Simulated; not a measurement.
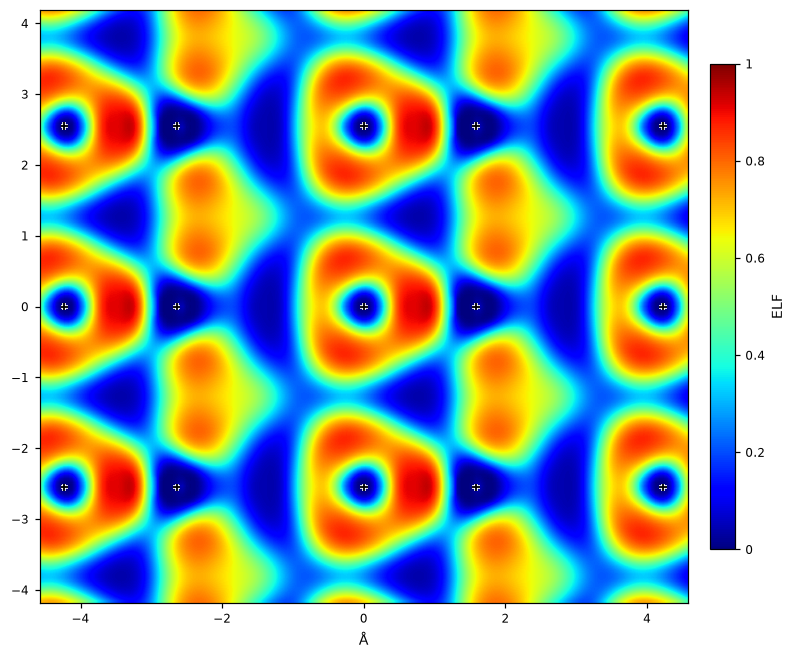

The electron localisation function on a plane through atoms (crosses mark nuclei in the plane).

Computed with Kohn-Sham DFT of a periodic cell, PBE0, built-in PAW.

Candidates:
A. SnO₂, a = 4.74 Å, b = 4.74 Å, c = 3.19 Å, α = 90.00°, β = 90.00°, γ = 90.00°. Space group P4₂/mnm.
B. PtSe₂, a = 3.72 Å, b = 3.72 Å, c = 5.06 Å, α = 90.00°, β = 90.00°, γ = 120.00°. Space group P-3m1; computed pressure about 3 GPa in this cell.
C. BN, a = 2.55 Å, b = 2.55 Å, c = 4.23 Å, α = 90.00°, β = 90.00°, γ = 120.00°. Space group P6₃mc; a cell that goes back to a database of computed crystals (as listed there, or changed since), not necessarily the ambient phase; computed pressure about −9 GPa in this cell.

Which candidate gave the map?

Candidate C: BN on the (11̄0) plane of the conventional cell, which holds N and B. B–N (1.58 Å): the ELF peaks at about 0.95 between the atoms, as expected for a polar covalent bond.

Timing: 3 timed runs behind this (inputs of 3 to 6 atoms) took 26 to 63 s of wall time each, on one NVIDIA H100 GPU, with 2 threads of AMD EPYC 7R13 (Zen 3). The hosts were shared with other jobs. The program was a development build.
